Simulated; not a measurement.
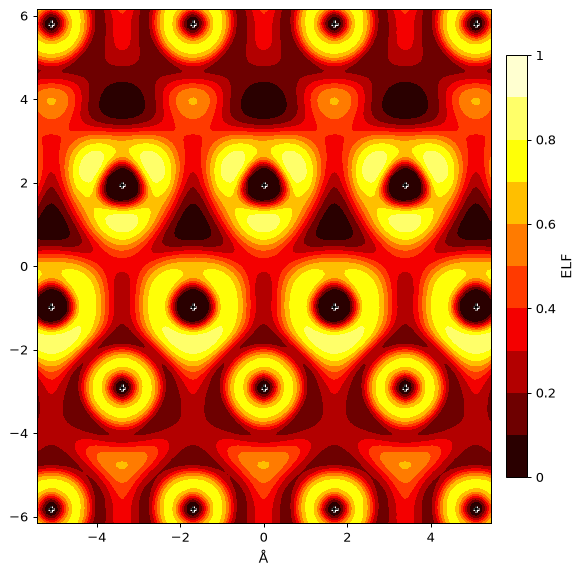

The electron localisation function on a plane through atoms (crosses mark nuclei in the plane).

Theory: Kohn-Sham DFT of a periodic cell, PBE, built-in PAW.

Candidates:
A. HCl, a = 5.10 Å, b = 5.42 Å, c = 5.79 Å, α = 90.00°, β = 90.00°, γ = 90.00°. Space group Fmmm; computed pressure about −9 GPa in this cell.
B. TaP, a = 3.39 Å, b = 3.39 Å, c = 11.63 Å, α = 90.00°, β = 90.00°, γ = 90.00°. Space group I4₁md; a structure from a database of computed crystals, not necessarily the ambient phase; computed pressure about −9 GPa in this cell.
C. InAs, a = 4.31 Å, b = 4.31 Å, c = 7.09 Å, α = 90.00°, β = 90.00°, γ = 120.00°. Space group P6₃mc; a structure from a database of computed crystals, not necessarily the ambient phase.

Which system is this?

Answer. Candidate B: TaP on the (100) plane of the conventional cell, which holds Ta and P. Ta–P (2.58 Å): the ELF peaks at about 0.80 in the valence shell of P, 0.8 Å from its nucleus, and is about 0.40 at the midpoint.

Cost: 3 timed runs behind this (PBE single point; inputs of 2 to 4 atoms) took 2.2 to 22 s of wall time each, on 1 to 2 threads of Arm Neoverse V1 or Intel Xeon at 2.3 GHz. The hosts were shared, so the times are rough. The program was a development build.
